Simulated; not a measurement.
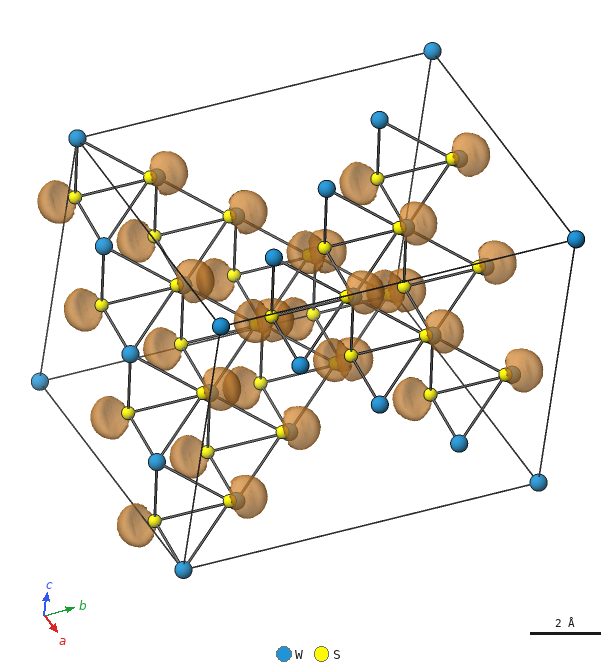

Figure 1: WS2. Isosurface of the ELF at 0.9 (orange), seen at an oblique angle. Only the valence region is drawn (cores and ρ < 0.01 e/Å³ removed). Sticks mark near contacts.

Space group R3m; a cell that goes back to a database of computed crystals (as listed there, or changed since), not necessarily the ambient phase.

Computed with DFT PBE, scalar-relativistic, plane waves, PAW.

In a PAW calculation such maps are meaningful between the atoms, not at the nuclei.

```cif
data_structure
_symmetry_space_group_name_H-M 'P 1'
_symmetry_Int_Tables_number 1
_cell_length_a 10.4911
_cell_length_b 10.4911
_cell_length_c 10.4911
_cell_angle_alpha 74.847
_cell_angle_beta 74.847
_cell_angle_gamma 74.847
_cell_volume 1052.44
loop_
_atom_site_label
_atom_site_type_symbol
_atom_site_fract_x
_atom_site_fract_y
_atom_site_fract_z
_atom_site_occupancy
W1 W 0.25068 0.75068 0.00068 1
W2 W 0.50068 0.50068 0.00068 1
W3 W 0.75068 0.25068 0.00068 1
W4 W 0.00068 0.75068 0.25068 1
W5 W 0.00068 0.00068 0.00068 1
W6 W 0.25068 0.50068 0.25068 1
W7 W 0.50068 0.25068 0.25068 1
W8 W 0.75068 0.75068 0.50068 1
W9 W 0.75068 0.00068 0.25068 1
W10 W 0.00068 0.50068 0.50068 1
W11 W 0.25068 0.25068 0.50068 1
W12 W 0.50068 0.75068 0.75068 1
W13 W 0.50068 0.00068 0.50068 1
W14 W 0.75068 0.50068 0.75068 1
W15 W 0.00068 0.25068 0.75068 1
W16 W 0.25068 0.00068 0.75068 1
S1 S 0.65407 0.15407 0.40407 1
S2 S 0.90407 0.90407 0.40407 1
S3 S 0.15407 0.65407 0.40407 1
S4 S 0.40407 0.15407 0.65407 1
S5 S 0.40407 0.40407 0.40407 1
S6 S 0.65407 0.90407 0.65407 1
S7 S 0.90407 0.65407 0.65407 1
S8 S 0.15407 0.15407 0.90407 1
S9 S 0.15407 0.40407 0.65407 1
S10 S 0.40407 0.90407 0.90407 1
S11 S 0.65407 0.65407 0.90407 1
S12 S 0.90407 0.15407 0.15407 1
S13 S 0.90407 0.40407 0.90407 1
S14 S 0.15407 0.90407 0.15407 1
S15 S 0.40407 0.65407 0.15407 1
S16 S 0.65407 0.40407 0.15407 1
S17 S 0.51395 0.01395 0.26395 1
S18 S 0.76395 0.76395 0.26395 1
S19 S 0.01395 0.51395 0.26395 1
S20 S 0.26395 0.01395 0.51395 1
S21 S 0.26395 0.26395 0.26395 1
S22 S 0.51395 0.76395 0.51395 1
S23 S 0.76395 0.51395 0.51395 1
S24 S 0.01395 0.01395 0.76395 1
S25 S 0.01395 0.26395 0.51395 1
S26 S 0.26395 0.76395 0.76395 1
S27 S 0.51395 0.51395 0.76395 1
S28 S 0.76395 0.01395 0.01395 1
S29 S 0.76395 0.26395 0.76395 1
S30 S 0.01395 0.76395 0.01395 1
S31 S 0.26395 0.51395 0.01395 1
S32 S 0.51395 0.26395 0.01395 1
```

What do the ELF domains correspond to?

At this value the surface marks out 32 lobes on S, pointing away from the bonds (lone pairs), counted in one cell of 48 atoms. Any copies at cell faces, edges or corners count once. Along the contacts the grid gives the following. W–S (2.42 Å): the ELF peaks at about 0.85 in the valence shell of S, 0.8 Å from its nucleus, and is about 0.50 at the midpoint.

Does the calculation give a band gap?

It is gapped, with a Kohn–Sham gap of 2.0 eV on the k-point mesh (the band edges may lie off the mesh, which would make the gap smaller).

A run of the PBE single point behind this (48 atoms in its input) took 56 s of wall time on 4 threads of Arm Neoverse N1, with a peak memory of 2.6 GiB. Launch command: `dft run input.yaml --threads 4 --pin off --max-ram 8192MiB --backend cpu --events-out ev --progress --plain --runs-dir out`. The host was shared with other jobs. The program was a development build.
